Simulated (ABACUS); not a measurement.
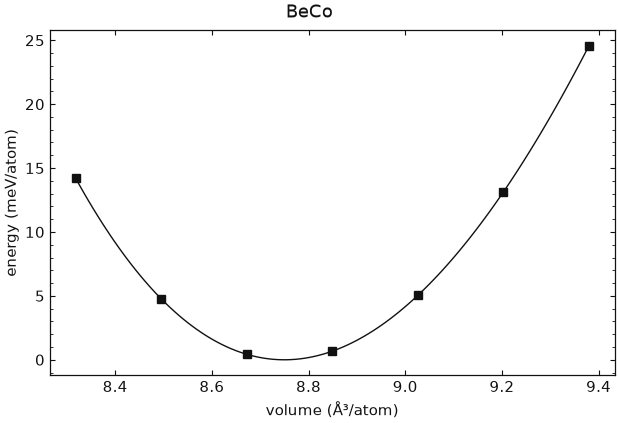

Plotted: energy against volume for BeCo, space group Pm-3m (No. 221).

The given structure:
```
Co Be
1.0
     2.60600    0.00000    0.00000
     0.00000    2.60600    0.00000
     0.00000    0.00000    2.60600
Co Be
1 1
Cartesian
  1.3030 1.3030 1.3030
  0.0000 0.0000 0.0000
```

Computed with ABACUS 3.10.1: DFT in plane waves or numerical atomic orbitals with pseudopotentials, collinear spins; energies at scaled volumes of the given cell, shape and fractions fixed, counted from the fit's minimum, third-order Birch-Murnaghan fit. Level: PBE, collinear spin.

k mesh 10×10×10; occupations Fermi–Dirac; smearing width 0.05 eV; potentials PseudoDojo NC SR 0.4.1 PBE standard; wave cutoff 1320 eV; density cutoff 5279 eV; program settings basis pw.

This calculation gives: equilibrium volume 8.75 Å³/atom and bulk modulus 196 GPa.

Now Be is replaced by Al on all its sites, which gives AlCo in the same structure. The second calculation uses k mesh 9×9×9. Predict the effect.

The equilibrium volume rises from 8.75 to 11.59 Å³/atom (+32 %) and the bulk modulus falls from 196 to 180 GPa (−8.2 %).

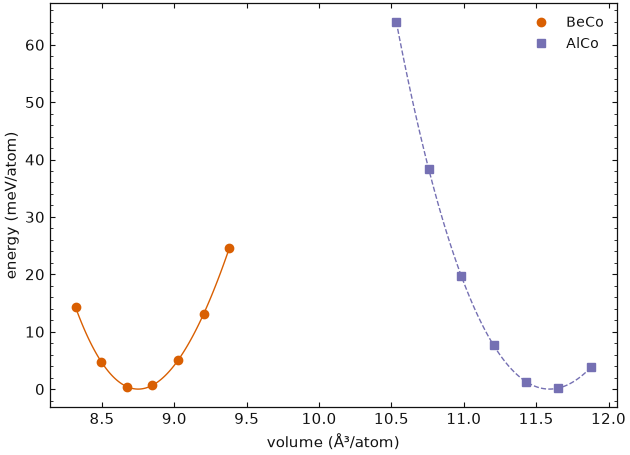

The two results together.

V0 and the bulk modulus come from third-order Birch–Murnaghan fits.

Run times: 16 timed runs behind this (PBE equation of state; inputs of 2 atoms) took 7 s to 2.3 min of wall time each (median 18 s), on 4 MPI ranks of Intel Xeon Platinum 8488C (Sapphire Rapids). Launch command: `OMP_NUM_THREADS=1 mpirun -np 4 abacus > log`. The hosts were shared, so the times are rough.
